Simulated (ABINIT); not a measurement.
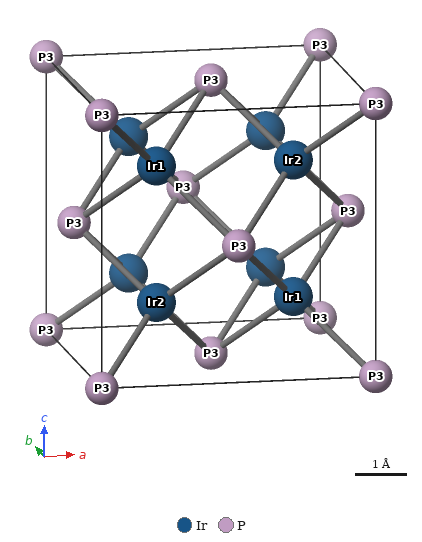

*The structure (ball-and-stick view of the cell 4 times as large as that of the calculation, set on its symmetry axes, seen slightly off an axis; atoms are numbered from 1 in the order of the input). An atom can appear more than once, as a periodic image.*

Near neighbours in the periodic cell (some may lie outside the picture): Ir has 4 P at 2.40 Å; P has 8 Ir at 2.40 Å.

# Optical-spectrum calculation, with input and output: Ir$_{2}$P (part 1 of 2)

Ir$_{2}$P (Fm-3m, 3 atoms in the cell), computed with Kohn-Sham DFT of a periodic cell, LDA, PseudoDojo NC SR LDA v0.4.1 standard, no spin polarisation (ABINIT 10.8.3).

The structure derives from an entry of the Crystallography Open Database.

## Input file
```
# Datasets
ndtset 3

# Pseudopotentials
pp_dirpath "./"
pseudos "Ir.upf, P.upf"

# Structure
acell 3*1.0
rprim
     0.0000000000     5.2298170499     5.2298170499
     5.2298170499     0.0000000000     5.2298170499
     5.2298170499     5.2298170499     0.0000000000
ntypat 2
znucl 77 15
natom 3
typat 1 1 2
xred
            3/4            3/4            3/4
            1/4            1/4            1/4
            0.0            0.0            0.0

# Plane-wave basis
ecut 26.0

# k points
ngkpt 6 6 6
nshiftk 4
shiftk
     0.5000000000     0.5000000000     0.5000000000
     0.5000000000     0.0000000000     0.0000000000
     0.0000000000     0.5000000000     0.0000000000
     0.0000000000     0.0000000000     0.5000000000
istwfk *1

# Exchange and correlation
ixc 7

# Bands and occupations
occopt 3
tsmear 0.00183747

# SCF cycle
nstep 80

# Output
iomode 3
prteig 0
prtebands 0

# Dataset 1: ground state
nband1 24
tolvrs1 1.0e-12
prtden1 1
prtwf1 0
kptopt1 1

# Dataset 2: empty bands at fixed density
iscf2 -3
getden2 1
nband2 32
nbdbuf2 4
tolwfr2 1.0e-12
nstep2 120
prtden2 0
kptopt2 1

# Dataset 3: wave functions and velocity matrix elements in the full zone
optdriver3 8
wfk_task3 "wfk_optics_fullbz"
getwfk3 2
nband3 28
kptopt3 1
prtevk3 1
inclvkb3 2
```

## File optic.abi
```
&FILES
 ddkfile_1 = 'runo_DS3_1_EVK.nc',
 ddkfile_2 = 'runo_DS3_2_EVK.nc',
 ddkfile_3 = 'runo_DS3_3_EVK.nc',
 wfkfile = 'runo_DS3_WFK.nc'
/
&PARAMETERS
 broadening = 0.001837,
 domega = 0.002,
 maxomega = 0.8,
 scissor = 0.000000,
 tolerance = 0.002
/
&COMPUTATIONS
 num_lin_comp = 1,
 lin_comp = 11,
 num_nonlin_comp = 0
/
```

Hardware: 1 thread of Arm Neoverse V1, 24 GiB of memory available, shared host.

Launched with:
```bash
abinit run.abi > log 2>&1
optic optic.abi > optic.log 2>&1
```

## What the program printed
```
.Version 10.8.3 of ABINIT
 DATASET    1 : space group Fm -3 m (#225); Bravais cF (face-center cubic)
================================================================================
 Values of the parameters that define the memory need for DATASET  1.
     intxc =       0    ionmov =       0      iscf =       7    lmnmax =       8
     lnmax =       8     mgfft =      36  mpssoang =       4    mqgrid =    3001
     natom =       3  nloc_mem =       1    nspden =       1   nspinor =       1
    nsppol =       1      nsym =      48    n1xccc =    2501    ntypat =       2
    occopt =       3   xclevel =       1
       mpw =        1829          nfft =       46656          nkpt =          28
================================================================================
================================================================================

 DATASET    2 : space group Fm -3 m (#225); Bravais cF (face-center cubic)
================================================================================
 Values of the parameters that define the memory need for DATASET  2.
     intxc =       0    ionmov =       0      iscf =      -3    lmnmax =       8
     lnmax =       8     mgfft =      36  mpssoang =       4    mqgrid =    3001
     natom =       3  nloc_mem =       1    nspden =       1   nspinor =       1
    nsppol =       1      nsym =      48    n1xccc =    2501    ntypat =       2
    occopt =       3   xclevel =       1
       mpw =        1829          nfft =       46656          nkpt =          28
================================================================================
================================================================================

 DATASET    3 : space group Fm -3 m (#225); Bravais cF (face-center cubic)
================================================================================
 Values of the parameters that define the memory need for DATASET  3.
     intxc =       0    ionmov =       0      iscf =       7    lmnmax =       8
     lnmax =       8     mgfft =      36  mpssoang =       4    mqgrid =    3001
     natom =       3  nloc_mem =       1    nspden =       1   nspinor =       1
    nsppol =       1      nsym =      48    n1xccc =    2501    ntypat =       2
    occopt =       3   xclevel =       1
       mpw =        1829          nfft =       46656          nkpt =          28
================================================================================
================================================================================

--------------------------------------------------------------------------------
------------- Echo of variables that govern the present computation ------------
--------------------------------------------------------------------------------
 -outvars: echo values of preprocessed input variables --------
            acell      1.0000000000E+00  1.0000000000E+00  1.0000000000E+00 Bohr
              amu      1.92220000E+02  3.09737620E+01
             ecut      2.60000000E+01 Hartree
           getden1          0
           getden2          1
           getden3          0
           getwfk1          0
           getwfk2          0
           getwfk3          2
             iscf1          7
             iscf2         -3
             iscf3          7
              ixc           7
           jdtset        1    2    3
         kptrlatt        6   -6    6     -6    6    6     -6   -6    6
          kptrlen      6.27578046E+01
            natom           3
            nband1         24
            nband2         32
            nband3         28
           nbdbuf1          0
           nbdbuf2          4
           nbdbuf3          0
           ndtset           3
            ngfft          36      36      36
             nkpt          28
            nstep1         80
            nstep2        120
            nstep3         80
             nsym          48
           ntypat           2
           occopt           3
        optdriver1          0
        optdriver2          0
        optdriver3          8
           prtden1          1
           prtden2          0
           prtden3          1
        prtebands           0
           prteig           0
           prtevk1          0
           prtevk2          0
           prtevk3          1
            prtwf1          0
            prtwf2          1
            prtwf3          1
            rprim      0.0000000000E+00  5.2298170499E+00  5.2298170499E+00
                       5.2298170499E+00  0.0000000000E+00  5.2298170499E+00
                       5.2298170499E+00  5.2298170499E+00  0.0000000000E+00
           shiftk      5.00000000E-01  5.00000000E-01  5.00000000E-01
          spgroup         225
           tolvrs1     1.00000000E-12
           tolvrs2     0.00000000E+00
           tolvrs3     0.00000000E+00
           tolwfr1     0.00000000E+00
           tolwfr2     1.00000000E-12
           tolwfr3     0.00000000E+00
           tsmear      1.83747000E-03 Hartree
            typat      1  1  2
         wfk_task1          0
         wfk_task2          0
         wfk_task3          7
           xangst      4.1512499972E+00  4.1512499972E+00  4.1512499972E+00
                       1.3837499991E+00  1.3837499991E+00  1.3837499991E+00
                       0.0000000000E+00  0.0000000000E+00  0.0000000000E+00
            xcart      7.8447255748E+00  7.8447255749E+00  7.8447255748E+00
                       2.6149085249E+00  2.6149085249E+00  2.6149085249E+00
                       0.0000000000E+00  0.0000000000E+00  0.0000000000E+00
             xred      7.5000000000E-01  7.5000000000E-01  7.5000000000E-01
                       2.5000000000E-01  2.5000000000E-01  2.5000000000E-01
                       0.0000000000E+00  0.0000000000E+00  0.0000000000E+00
            znucl       77.00000   15.00000

================================================================================

 chkinp: Checking input parameters for consistency, jdtset=   1.

 chkinp: Checking input parameters for consistency, jdtset=   2.

 chkinp: Checking input parameters for consistency, jdtset=   3.

================================================================================
== DATASET  1 ==================================================================

--- !DatasetInfo
iteration_state: {dtset: 1, }
dimensions: {natom: 3, nkpt: 28, mband: 24, nsppol: 1, nspinor: 1, nspden: 1, mpw: 1829, }
cutoff_energies: {ecut:  26.0, pawecutdg:  -1.0, }
electrons: {nelect:   3.90000000E+01, charge:   0.00000000E+00, occopt:   3.00000000E+00, tsmear:   1.83747000E-03, }
meta: {optdriver: 0, ionmov: 0, optcell: 0, iscf: 7, paral_kgb: 0, }
...

 Exchange-correlation functional for the present dataset will be:
  LDA: Perdew-Wang 92 LSD fit to Ceperley-Alder data - ixc=7
  J.P.Perdew and Y.Wang, PRB 45, 13244 (1992)

 Real(R)+Recip(G) space primitive vectors, cartesian coordinates (Bohr,Bohr^-1):
 R(1)=  0.0000000  5.2298171  5.2298171  G(1)= -0.0956056  0.0956056  0.0956056
 R(2)=  5.2298171  0.0000000  5.2298171  G(2)=  0.0956056 -0.0956056  0.0956056
 R(3)=  5.2298171  5.2298171  0.0000000  G(3)=  0.0956056  0.0956056 -0.0956056
 Unit cell volume ucvol=  2.8608131E+02 bohr^3
 Angles (23,13,12)=  6.00000000E+01  6.00000000E+01  6.00000000E+01 degrees

 getcut: wavevector=  0.0000  0.0000  0.0000  ngfft=  36  36  36
         ecut(hartree)=     26.000   => boxcut(ratio)=   2.12055

--- Pseudopotential description ------------------------------------------------
- pspini: atom type   1  psp file is ./Ir.upf
  77.00000  17.00000  180309                  znucl, zion, pspdat
12 -1012 3 -1 1296                            pspcod,pspxc,lmax,lloc,mmax
     nproj     2     2     2     2

- pspini: atom type   2  psp file is ./P.upf
  15.00000   5.00000  180309                  znucl, zion, pspdat
12 -1012 2 -1 1298                            pspcod,pspxc,lmax,lloc,mmax
     nproj     2     2     2     0

   2.42411146E+03                                ecore*ucvol(ha*bohr**3)
--------------------------------------------------------------------------------

================================================================================

--- !BeginCycle
iteration_state: {dtset: 1, }
solver: {iscf: 7, nstep: 80, nline: 4, wfoptalg: 0, }
tolerances: {tolvrs: 1.00E-12, }
...

     iter   Etot(hartree)      deltaE(h)  residm     vres2
 ETOT  1  -236.74755024583    -2.367E+02 1.275E-01 1.113E+01
 ETOT  2  -236.91471446181    -1.672E-01 1.065E-02 3.338E+01
 ETOT  3  -236.92406965895    -9.355E-03 9.225E-03 1.914E+00
 ETOT  4  -236.92459976878    -5.301E-04 4.286E-03 5.418E-02
 ETOT  5  -236.92461638802    -1.662E-05 2.885E-03 2.507E-04
 ETOT  6  -236.92461645777    -6.975E-08 3.427E-03 3.253E-06
 ETOT  7  -236.92461645878    -1.005E-09 1.368E-03 6.815E-08
 ETOT  8  -236.92461645881    -3.604E-11 9.439E-04 2.702E-09
 ETOT  9  -236.92461645881     6.338E-12 4.140E-04 1.145E-12
 ETOT 10  -236.92461645881    -1.478E-12 4.757E-04 5.591E-14

 At SCF step   10       vres2   =  5.59E-14 < tolvrs=  1.00E-12 =>converged.

 Cartesian components of stress tensor (hartree/bohr^3)
  sigma(1 1)=  2.44839034E-04  sigma(3 2)=  0.00000000E+00
  sigma(2 2)=  2.44839034E-04  sigma(3 1)=  0.00000000E+00
  sigma(3 3)=  2.44839034E-04  sigma(2 1)=  0.00000000E+00

--- !ResultsGS
iteration_state: {dtset: 1, }
comment   : Summary of ground state results
lattice_vectors:
- [  0.0000000,   5.2298170,   5.2298170, ]
- [  5.2298170,   0.0000000,   5.2298170, ]
- [  5.2298170,   5.2298170,   0.0000000, ]
lattice_lengths: [   7.39608,    7.39608,    7.39608, ]
lattice_angles: [ 60.000,  60.000,  60.000, ] # degrees, (23, 13, 12)
lattice_volume:   2.8608131E+02
convergence: {deltae: -1.478E-12, res2:  5.591E-14, residm:  4.757E-04, diffor: null, }
etotal    :  -2.36924616E+02
entropy   :   0.00000000E+00
fermie    :   5.32078850E-01
cartesian_stress_tensor: # hartree/bohr^3
- [  2.44839034E-04,   0.00000000E+00,   0.00000000E+00, ]
- [  0.00000000E+00,   2.44839034E-04,   0.00000000E+00, ]
- [  0.00000000E+00,   0.00000000E+00,   2.44839034E-04, ]
pressure_GPa:  -7.2034E+00
xred      :
- [  7.5000E-01,   7.5000E-01,   7.5000E-01, Ir]
- [  2.5000E-01,   2.5000E-01,   2.5000E-01, Ir]
- [  0.0000E+00,   0.0000E+00,   0.0000E+00,  P]
cartesian_forces: # hartree/bohr
- [  8.04475208E-31,   5.36316806E-31,  -1.34079201E-30, ]
- [ -8.04475208E-31,  -2.68158403E-31,   1.07263361E-30, ]
- [ -0.00000000E+00,  -2.68158403E-31,   2.68158403E-31, ]
force_length_stats: {min:   3.79233250E-31, max:   1.65303941E-30, mean:   1.13320586E-30, }
...

 Integrated electronic density in atomic spheres:
```

Timing: the ABINIT run behind this (3 atoms in its input) took 3.4 min of wall time on one thread of Arm Neoverse V1. The machine was shared with other jobs, which can slow a run.
